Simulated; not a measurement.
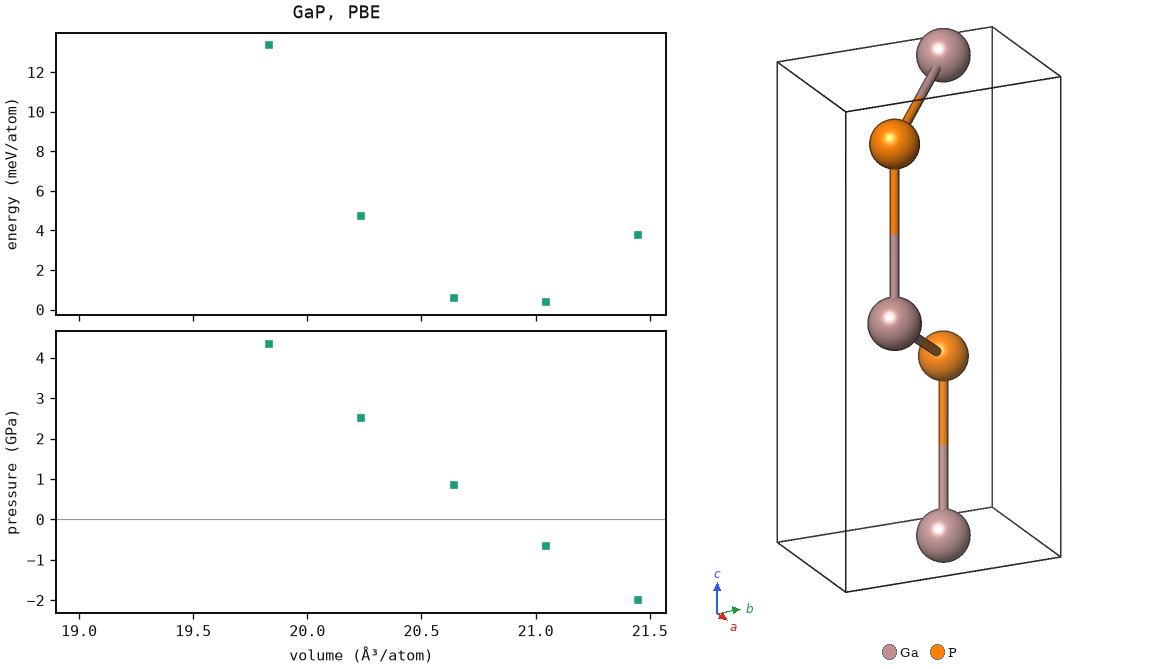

The figure shows the energy and pressure against volume for GaP, space group P6_3mc (No. 186). The conventional cell is drawn beside the plot.

Cell as given: a = 3.842 Å, b = 3.842 Å, c = 6.333 Å, α = 90.00°, β = 90.00°, γ = 120.00°; 4 atoms.

Calculation: plane-wave DFT, no spin polarisation; energies at scaled volumes of the given cell, shape and fractions fixed, counted from the fit's minimum, third-order Birch-Murnaghan fit. Level: PBE.

k mesh 8×8×4; occupations Fermi–Dirac; smearing width 0.05 eV; potentials built-in PAW small core; wave cutoff 420 eV; density cutoff 1680 eV.

The points at volume 19.02 Å³/atom and 19.43 Å³/atom are left out of the plot. What values does the calculation give there?

```
volume (Å³/atom)  energy (meV/atom)  pressure (GPa)
           19.02              45.91            8.70
           19.43              26.88            6.41
```

Caveats: the atomic fractions, and in a volume scan the shape, are frozen while scaling, which makes layered, chain and framework solids too stiff.

The PBE equation of state behind this (4 atoms in its input) needed 20 s of wall time on 2 threads of Arm Neoverse V1. The host was shared with other jobs. The program was a development build.
